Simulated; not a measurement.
# NiPt3: single-point calculation (part 2 of 2)

Continued. System: NiPt3 (Pm-3m, 4 atoms in the cell). Method: DFT, PBE, plane waves, PAW, spin-polarised; cutoff 420 eV, 12×12×12 k-mesh, Gaussian smearing of 0.2 eV, collinear spins. The structure comes from a database or a generator, so it may or may not be a known phase.

Geometry of the input (Å; fractional positions):
```
3.8785  0.0000  0.0000
0.0000  3.8785  0.0000
0.0000  0.0000  3.8785
Ni 0.0000  0.0000  0.0000
Pt 0.0000  0.5000  0.5000
Pt 0.5000  0.0000  0.5000
Pt 0.5000  0.5000  0.0000
```

What the program printed, continued:
```
SCF iter   1: F=—  HF=-43407.982152 eV  |F-HF|=—  |Δ(HF+E_count)|=         —  Δρ=4.62e-2 (↑4.55e-2 ↓4.62e-2)  dr2=5.57e0  dr2_m=7.70e-3  M=1.041 μB ∫|m|=1.074 μB  β_m=0.40  ethr=3.10e-3  ⟨swp⟩=5.3  Hψ=23142  notcnv=0
Mixer restart at iter 1: flushing history
preconditioner: auto → Kerker (q_TF=auto, 2.826 Å⁻¹)  [metal: Δε(μ)=0.005 eV  Ē_g=8.589 eV  σ=0.200 eV  W_gap=0.01  n_scr=26 (ndim 8)  ℏωp=30.7 eV  f_vac=0.000  D(μ)=6.43/eV (n_scr^D=80)]
spin=Collinear: Kerker preconditioning applied to the charge; magnetization (m = ρ↑ − ρ↓) channel mixes plain (no charge-response kernel on spin).
SCF iter   2: F=—  HF=-43408.214554 eV  |F-HF|=—  |Δ(HF+E_count)|=   2.32e-1  Δρ=4.18e-2 (↑4.05e-2 ↓4.18e-2)  dr2=4.63e0  dr2_m=3.18e-3  M=1.024 μB ∫|m|=1.072 μB  β_m=0.13  ethr=3.10e-3  ⟨swp⟩=1.5  Hψ=8956  notcnv=0  defer=87  κ⁻¹=1.0e0(r=1)
SCF iter   3: F=—  HF=-43409.242614 eV  |F-HF|=—  |Δ(HF+E_count)|=    1.03e0  Δρ=2.11e-2 (↑2.11e-2 ↓1.44e-2)  dr2=3.51e-1  dr2_m=8.26e-2  M=0.843 μB ∫|m|=1.067 μB  β_m=0.17  ethr=3.10e-3  ⟨swp⟩=3.0  Hψ=14489  notcnv=0  defer=292  κ⁻¹=8.8e-6(r=2)
SCF iter   4: F=—  HF=-43409.201925 eV  |F-HF|=—  |Δ(HF+E_count)|=   4.07e-2  Δρ=1.79e-2 (↑1.79e-2 ↓1.46e-2)  dr2=3.41e-1  dr2_m=7.12e-2  M=0.829 μB ∫|m|=1.036 μB  β_m=0.38  ethr=4.88e-4  ⟨swp⟩=1.1  Hψ=8775  notcnv=0  defer=287  κ⁻¹=1.1e-6(r=3)
SCF iter   5: F=—  HF=-43409.120462 eV  |F-HF|=—  |Δ(HF+E_count)|=   8.15e-2  Δρ=1.64e-2 (↑1.61e-2 ↓1.64e-2)  dr2=2.82e-1  dr2_m=6.96e-3  M=0.907 μB ∫|m|=1.051 μB  β_m=0.40  ethr=4.73e-4  ⟨swp⟩=2.0  Hψ=10532  notcnv=0  defer=297  κ⁻¹=5.8e-7(r=4)
SCF iter   6: F=—  HF=-43409.039912 eV  |F-HF|=—  |Δ(HF+E_count)|=   8.06e-2  Δρ=1.45e-2 (↑7.13e-3 ↓1.45e-2)  dr2=1.07e-1  dr2_m=2.16e-2  M=0.950 μB ∫|m|=1.022 μB  β_m=0.40  ethr=3.91e-4  ⟨swp⟩=2.2  Hψ=11693  notcnv=0  defer=295  κ⁻¹=5.1e-7(r=5)
SCF iter   7: F=—  HF=-43409.046026 eV  |F-HF|=—  |Δ(HF+E_count)|=   6.11e-3  Δρ=7.90e-3 (↑2.81e-3 ↓7.90e-3)  dr2=3.70e-2  dr2_m=5.02e-3  M=1.024 μB ∫|m|=1.097 μB  β_m=0.40  ethr=1.49e-4  ⟨swp⟩=2.0  Hψ=14074  notcnv=0  defer=300  κ⁻¹=1.6e-7(r=6)
SCF iter   8: F=—  HF=-43409.051492 eV  |F-HF|=—  |Δ(HF+E_count)|=   5.47e-3  Δρ=6.98e-3 (↑2.51e-3 ↓6.98e-3)  dr2=2.90e-2  dr2_m=3.97e-3  M=1.024 μB ∫|m|=1.098 μB  β_m=0.40  ethr=5.14e-5  ⟨swp⟩=1.0  Hψ=7392  notcnv=0  defer=300  κ⁻¹=1.3e-7(r=7)
SCF iter   9: F=—  HF=-43409.064929 eV  |F-HF|=—  |Δ(HF+E_count)|=   1.34e-2  Δρ=7.23e-3 (↑2.78e-3 ↓7.23e-3)  dr2=3.48e-2  dr2_m=4.02e-3  M=1.063 μB ∫|m|=1.156 μB  β_m=0.40  ethr=4.03e-5  ⟨swp⟩=1.0  Hψ=7392  notcnv=0  defer=298  κ⁻¹=3.2e-8(r=7)
SCF iter  10: F=—  HF=-43409.086990 eV  |F-HF|=—  |Δ(HF+E_count)|=   2.21e-2  Δρ=2.98e-3 (↑9.79e-4 ↓2.98e-3)  dr2=5.88e-3  dr2_m=8.84e-4  M=1.079 μB ∫|m|=1.175 μB  β_m=0.40  ethr=4.03e-5  ⟨swp⟩=2.1  Hψ=9631  notcnv=0  defer=299  κ⁻¹=8.5e-8(r=7)
SCF iter  11: F=—  HF=-43409.093071 eV  |F-HF|=—  |Δ(HF+E_count)|=   6.08e-3  Δρ=9.73e-4 (↑6.27e-4 ↓9.73e-4)  dr2=1.45e-3  dr2_m=3.86e-5  M=1.101 μB ∫|m|=1.198 μB  β_m=0.40  ethr=8.17e-6  ⟨swp⟩=2.0  Hψ=10318  notcnv=0  defer=300  κ⁻¹=1.9e-6(r=7)
SCF iter  12: F=—  HF=-43409.094336 eV  |F-HF|=—  |Δ(HF+E_count)|=   1.27e-3  Δρ=4.46e-4 (↑3.69e-4 ↓4.46e-4)  dr2=4.07e-4  dr2_m=8.46e-6  M=1.105 μB ∫|m|=1.202 μB  β_m=0.40  ethr=2.02e-6  ⟨swp⟩=2.0  Hψ=13486  notcnv=0  defer=300  κ⁻¹=6.7e-6(r=7)
SCF iter  13: F=—  HF=-43409.094254 eV  |F-HF|=—  |Δ(HF+E_count)|=   8.22e-5  Δρ=3.02e-4 (↑2.65e-4 ↓3.02e-4)  dr2=4.45e-5  dr2_m=1.76e-5  M=1.090 μB ∫|m|=1.186 μB  β_m=0.40  ethr=5.66e-7  ⟨swp⟩=2.0  Hψ=13468  notcnv=0  defer=300  κ⁻¹=7.4e-6(r=7)
SCF iter  14: F=—  HF=-43409.094233 eV  |F-HF|=—  |Δ(HF+E_count)|=   2.07e-5  Δρ=3.13e-4 (↑3.13e-4 ↓2.35e-4)  dr2=4.88e-5  dr2_m=1.54e-5  M=1.088 μB ∫|m|=1.184 μB  β_m=0.40  ethr=6.18e-8  ⟨swp⟩=2.0  Hψ=13438  notcnv=0  defer=300  κ⁻¹=2.6e-5(r=7)
SCF iter  15: F=—  HF=-43409.094282 eV  |F-HF|=—  |Δ(HF+E_count)|=   4.85e-5  Δρ=2.69e-4 (↑2.69e-4 ↓2.49e-4)  dr2=5.54e-5  dr2_m=8.17e-6  M=1.091 μB ∫|m|=1.188 μB  β_m=0.40  ethr=6.18e-8  ⟨swp⟩=1.0  Hψ=7395  notcnv=0  defer=300  κ⁻¹=6.2e-6(r=7)
SCF iter  16: F=—  HF=-43409.094502 eV  |F-HF|=—  |Δ(HF+E_count)|=   2.20e-4  Δρ=1.20e-4 (↑8.93e-5 ↓1.20e-4)  dr2=5.81e-6  dr2_m=3.59e-6  M=1.099 μB ∫|m|=1.198 μB  β_m=0.40  ethr=6.18e-8  ⟨swp⟩=2.0  Hψ=13472  notcnv=0  defer=300  κ⁻¹=9.9e-7(r=7)
SCF iter  17: F=—  HF=-43409.094504 eV  |F-HF|=—  |Δ(HF+E_count)|=   2.52e-6  Δρ=1.89e-4 (↑6.01e-5 ↓1.89e-4)  dr2=2.02e-5  dr2_m=4.42e-6  M=1.100 μB ∫|m|=1.199 μB  β_m=0.40  ethr=8.07e-9  ⟨swp⟩=2.1  Hψ=12160  notcnv=0  defer=300  κ⁻¹=1.1e-5(r=7)
SCF iter  18: F=—  HF=-43409.094515 eV  |F-HF|=—  |Δ(HF+E_count)|=   1.12e-5  Δρ=1.81e-4 (↑5.38e-5 ↓1.81e-4)  dr2=1.96e-5  dr2_m=3.95e-6  M=1.101 μB ∫|m|=1.201 μB  β_m=0.40  ethr=8.07e-9  ⟨swp⟩=2.1  Hψ=13197  notcnv=0  defer=300  κ⁻¹=6.0e-6(r=7)
SCF iter  19: F=—  HF=-43409.094528 eV  |F-HF|=—  |Δ(HF+E_count)|=   1.25e-5  Δρ=3.61e-5 (↑3.61e-5 ↓3.59e-5)  dr2=1.30e-6  dr2_m=1.27e-7  M=1.101 μB ∫|m|=1.200 μB  β_m=0.40  ethr=8.07e-9  ⟨swp⟩=2.0  Hψ=12095  notcnv=0  defer=300  κ⁻¹=4.7e-6(r=7)
SCF iter  20: F=—  HF=-43409.094527 eV  |F-HF|=—  |Δ(HF+E_count)|=   8.95e-7  Δρ=1.19e-4 (↑4.28e-5 ↓1.19e-4)  dr2=1.00e-5  dr2_m=1.62e-6  M=1.101 μB ∫|m|=1.200 μB  β_m=0.40  ethr=1.81e-9  ⟨swp⟩=2.0  Hψ=13140  notcnv=0  defer=300  κ⁻¹=1.1e-5(r=7)
SCF iter  21: F=—  HF=-43409.094539 eV  |F-HF|=—  |Δ(HF+E_count)|=   1.26e-5  Δρ=3.68e-5 (↑2.14e-5 ↓3.68e-5)  dr2=1.45e-6  dr2_m=1.36e-7  M=1.098 μB ∫|m|=1.197 μB  β_m=0.40  ethr=1.81e-9  ⟨swp⟩=2.1  Hψ=13614  notcnv=0  defer=300  κ⁻¹=2.7e-4(r=7)
SCF iter  22: F=—  HF=-43409.094540 eV  |F-HF|=—  |Δ(HF+E_count)|=   8.00e-7  Δρ=2.49e-5 (↑1.61e-5 ↓2.49e-5)  dr2=6.09e-7  dr2_m=9.47e-8  M=1.098 μB ∫|m|=1.197 μB  β_m=0.40  ethr=1.81e-9  ⟨swp⟩=2.0  Hψ=10926  notcnv=0  defer=300  κ⁻¹=4.0e-5(r=7)
SCF iter  23: F=—  HF=-43409.094540 eV  |F-HF|=—  |Δ(HF+E_count)|=   2.86e-7  Δρ=1.60e-5 (↑1.12e-5 ↓1.60e-5)  dr2=1.29e-7  dr2_m=6.28e-8  M=1.099 μB ∫|m|=1.197 μB  β_m=0.40  ethr=8.45e-10  ⟨swp⟩=2.0  Hψ=13444  notcnv=0  defer=300  κ⁻¹=3.0e-5(r=7)
SCF iter  24: F=—  HF=-43409.094540 eV  |F-HF|=—  |Δ(HF+E_count)|=   2.08e-8  Δρ=8.73e-6 (↑7.63e-6 ↓8.73e-6)  dr2=5.43e-8  dr2_m=2.11e-8  M=1.099 μB ∫|m|=1.197 μB  β_m=0.40  ethr=1.79e-10  ⟨swp⟩=2.0  Hψ=13112  notcnv=0  defer=300  κ⁻¹=3.2e-5(r=7)
SCF iter  25: F=—  HF=-43409.094540 eV  |F-HF|=—  |Δ(HF+E_count)|=   8.40e-9  Δρ=6.38e-6 (↑3.76e-6 ↓6.38e-6)  dr2=5.94e-8  dr2_m=4.03e-9  M=1.098 μB ∫|m|=1.197 μB  β_m=0.40  ethr=7.54e-11  ⟨swp⟩=2.0  Hψ=13575  notcnv=0  defer=300  κ⁻¹=1.9e-6(r=7)
SCF iter  26: F=—  HF=-43409.094540 eV  |F-HF|=—  |Δ(HF+E_count)|=   3.99e-8  Δρ=7.69e-6 (↑3.43e-6 ↓7.69e-6)  dr2=5.08e-8  dr2_m=4.39e-9  M=1.098 μB ∫|m|=1.196 μB  β_m=0.40  ethr=7.54e-11  ⟨swp⟩=2.0  Hψ=13127  notcnv=0  defer=300  κ⁻¹=5.4e-6(r=7)
SCF iter  27: F=—  HF=-43409.094540 eV  |F-HF|=—  |Δ(HF+E_count)|=   7.60e-9  Δρ=5.10e-6 (↑2.90e-6 ↓5.10e-6)  dr2=1.88e-8  dr2_m=2.14e-9  M=1.098 μB ∫|m|=1.196 μB  β_m=0.40  ethr=7.05e-11  ⟨swp⟩=1.1  Hψ=7409  notcnv=0  defer=300  κ⁻¹=1.7e-6(r=7)
SCF iter  28: F=—  HF=-43409.094540 eV  |F-HF|=—  |Δ(HF+E_count)|=   1.50e-8  Δρ=2.39e-6 (↑2.39e-6 ↓2.31e-6)  dr2=4.51e-9  dr2_m=1.66e-10  M=1.098 μB ∫|m|=1.197 μB  β_m=0.40  ethr=2.61e-11  ⟨swp⟩=2.1  Hψ=9651  notcnv=0  defer=300  κ⁻¹=1.8e-5(r=7)
SCF iter  29: F=—  HF=-43409.094540 eV  |F-HF|=—  |Δ(HF+E_count)|=   5.06e-9  Δρ=2.78e-6 (↑1.87e-6 ↓2.78e-6)  dr2=4.95e-9  dr2_m=5.20e-10  M=1.098 μB ∫|m|=1.197 μB  β_m=0.40  ethr=6.26e-12  ⟨swp⟩=2.3  Hψ=10129  notcnv=0  defer=300  κ⁻¹=2.7e-5(r=7)
iter 30 did not close the SCF: its close was put off for a magnetic moment that had not settled (scf_convergence_deferred on its scf_iter line)
SCF iter  30: F=-43409.094540 eV  HF=-43409.094540 eV  |F-HF|=1.19e-8  |Δ(HF+E_count)|=   5.62e-9  Δρ=4.88e-6 (↑3.19e-6 ↓4.88e-6)  dr2=1.56e-8  dr2_m=5.34e-9  M=1.098 μB ∫|m|=1.197 μB  β_m=0.40  ethr=6.26e-12  ⟨swp⟩=6.6  Hψ=27043  notcnv=0  κ⁻¹=1.4e-4(r=7)
iter 31 did not close the SCF: its close was put off for a magnetic moment that had not settled (scf_convergence_deferred on its scf_iter line)
SCF iter  31: F=-43409.094540 eV  HF=-43409.094540 eV  |F-HF|=3.56e-8  |Δ(HF+E_count)|=   2.33e-9  Δρ=7.11e-6 (↑3.38e-6 ↓7.11e-6)  dr2=4.13e-8  dr2_m=7.07e-9  M=1.098 μB ∫|m|=1.197 μB  β_m=0.40  ethr=6.26e-12  ⟨swp⟩=1.0  Hψ=15456  notcnv=0  κ⁻¹=5.9e-5(r=7)
SCF iter  32: F=-43409.094540 eV  HF=-43409.094540 eV  |F-HF|=4.79e-9  |Δ(HF+E_count)|=   1.36e-9  Δρ=2.52e-6 (↑1.25e-6 ↓2.52e-6)  dr2=6.25e-9  dr2_m=4.68e-10  M=1.098 μB ∫|m|=1.197 μB  ethr=6.26e-12  ⟨swp⟩=1.0  Hψ=19726  notcnv=0
SCF 1 converged in 32 iterations: F = -43409.094540 eV  dr2 = 6.25e-9
  greatest PAW one-centre occupation: 1.001 electrons in one spin orbital (limit 2), on the Ni atom at site 0 (counted from 0), in its partial waves of l = 1
```

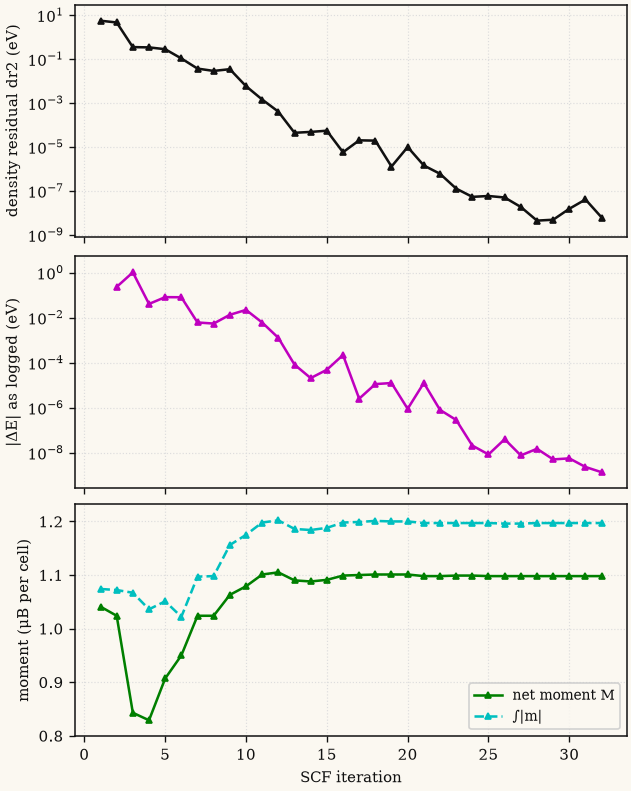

Fig. 1: Convergence of the self-consistent field: density residual dr2, size of the energy change and magnetic moment against the SCF iteration. The residual falls unevenly and jumps up by a factor of two or more 4 times on the way down. The net moment goes from 1.0 to 1.1 μB per cell.

```
this state was not tested for a lower state beside it, because the mixer in use, unlike msr1, does not test its closes by its own steps (another_mixer; see scf.mixing.algorithm and scf.lower_state_search)
SCF converged after 32 iterations
Magnetization: 1.0983 μB (36.5491 up, 35.4509 down)
Absolute magnetization: 1.1971 μB (∫|ρ↑−ρ↓|, with the PAW one-centre terms)
Spin contamination: 0.0407 ħ² per cell (⟨S²⟩ above its minimum at these occupations)
Per-site moments (μB) at R_I (Å): [(0.7046082998726768, 1.1312730189485185), (0.14575109804862404, 1.1312730189485185), (0.14575109804862382, 1.1312730189485185), (0.14575109804862424, 1.1312730189485185)]
Free energy (F): -43409.094540 eV
Harris-Foulkes:  -43409.094540 eV  (|F-HF|=4.79e-9)
Internal energy: -43408.964289 eV  (E = F + TS)
E sigma→0 (E₀):  -43409.029415 eV
Entropy (-TS):   -0.130251 eV (-32.563 meV/atom)
Fermi energy:    21.332608 eV
--- Per-component energies (eV) ---
  E_band       = -716.240008
  E_kinetic    = 2192.921415
  E_local      = -8157.578928  (includes V_loc(G=0)·N_el)
  E_nonlocal   = 1238.834167
  E_hartree    = 3211.721813
  E_xc         = -869.380668
  E_vxc        = -1016.842799  (∫ρ·V_xc dr)
  E_paw        = -29994.998249  (= ΣΔE_a)
  E_vpaw       = -1397.014885  (= ΣTr[D̂ρ^β])
  E_aug_tail   = 0.001123  (compensation charges beyond the density's cutoff)
  E_ewald      = -11030.484962
  E_smearing   = -0.130251  (= −TS)
  E_closure    = 0.000000  (closes the sum)
  Σ components = -43409.094540   (vs F -43409.094540, Δ=0.00e0)
--- Forces (eV/Å), atoms counted from 1 ---
  atom   1  Ni    -0.00000000    -0.00000000     0.00000000
  atom   2  Pt     0.00000000    -0.00000000    -0.00000000
  atom   3  Pt     0.00000000    -0.00000000     0.00000000
  atom   4  Pt     0.00000000     0.00000000    -0.00000000
  max |Σ_I F_I| component: 2.02e-28 eV/Å
--- Stress (GPa, compression-positive) ---
       -0.000717       0.000000       0.000000
        0.000000      -0.000717       0.000000
        0.000000       0.000000      -0.000717
  P = ⅓ Tr σ = -0.0007 GPa (-0.007 kbar)
--- Band table (eV; the first three rows and the last of 168) ---
  k-point 0 ↑: bands = ["-82.0428", "-77.1878", "-77.1488", "-77.1488", "-42.4379", "-42.4379", "-42.4379", "-31.5941", "-31.5941", "-31.5941", "-31.3365", "-31.3365", "-31.3365", "-31.2342", "-31.2342", "-31.2342", "11.5790", "14.2517", "15.2719", "15.2719", "15.2719", "15.3039", "15.3039", "18.2473", "18.2473", "18.2473", "19.9228", "19.9228", "20.9614", "20.9614", "20.9783", "20.9783", "20.9783", "21.5478", "21.9899", "21.9899", "21.9899", "23.2219", "23.2219", "23.2219", "29.9243", "29.9243", "30.6419", "32.3017"]
  k-point 1 ↑: bands = ["-82.0428", "-77.1872", "-77.1494", "-77.1488", "-42.4379", "-42.4378", "-42.4378", "-31.5908", "-31.5908", "-31.5884", "-31.3374", "-31.3374", "-31.3367", "-31.2406", "-31.2366", "-31.2366", "11.6701", "14.3116", "15.3018", "15.3230", "15.3247", "15.3247", "15.3777", "18.2000", "18.2748", "18.2748", "19.8721", "19.9405", "20.7761", "20.7761", "20.8833", "20.9340", "20.9766", "21.4665", "21.6019", "21.6019", "21.9901", "22.7664", "23.7788", "23.7788", "29.8856", "29.9530", "30.9267", "32.3673"]
  k-point 2 ↑: bands = ["-82.0428", "-77.1855", "-77.1511", "-77.1488", "-42.4379", "-42.4378", "-42.4378", "-31.5814", "-31.5814", "-31.5719", "-31.3403", "-31.3403", "-31.3374", "-31.2592", "-31.2434", "-31.2434", "11.9387", "14.4837", "15.3713", "15.3885", "15.4819", "15.4819", "15.5928", "18.0661", "18.3531", "18.3531", "19.7180", "19.9926", "20.1951", "20.1951", "20.6696", "20.8376", "20.9721", "21.1258", "21.1258", "21.2451", "21.7232", "21.9908", "24.7608", "24.7608", "29.5411", "29.7772", "32.1720", "32.3619"]
  k-point 83 ↓: bands = ["-81.1896", "-77.0752", "-77.0752", "-77.0752", "-41.6064", "-41.6064", "-41.6064", "-31.6514", "-31.4056", "-31.4056", "-31.4056", "-31.1948", "-31.1948", "-31.1021", "-31.1021", "-31.1021", "14.6297", "14.6867", "14.6867", "14.6867", "17.5788", "17.5788", "17.5788", "18.4231", "18.4231", "18.4231", "19.0357", "19.0357", "20.9384", "20.9384", "20.9384", "21.0084", "21.3808", "21.3808", "21.3808", "21.3847", "21.3847", "21.6471", "21.6471", "21.6471", "26.8846", "26.8846", "26.8846", "27.9953"]
```

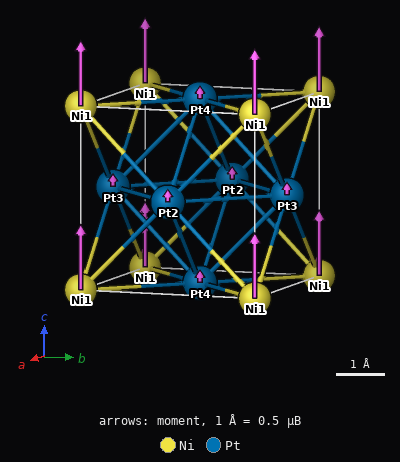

Fig. 2: Magnetic moments of the sites as pink arrows (ball-and-stick view of the cell of the calculation, seen slightly off an axis; atoms are numbered from 1 in the order of the input); small moments hardly show. The run is collinear, so the axis drawn is arbitrary. Site moments: Ni1 (0.70 μB); all 3 Pt atoms (0.15 μB). They are counted near the atoms and needn't add up to the moment of the cell.

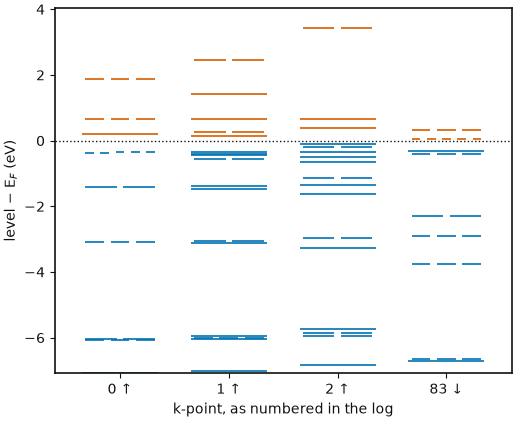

Fig. 3: Kohn–Sham levels near the Fermi level (dotted) at the few k-points that the log prints; levels within 0.02 eV of each other stand side by side. The system is metallic on the full mesh.

Cost: the run behind this (4 atoms in its input) took 87 s on one thread of Intel Xeon Platinum 8259CL (Skylake/Cascade Lake), with a peak memory of 0.64 GiB. The command was `dft run input.yaml --threads 1 --pin off --max-ram 2560MiB --backend cpu --events-out ev --progress --plain --runs-dir out`. The host was shared, so the time is rough. The program was a development build.
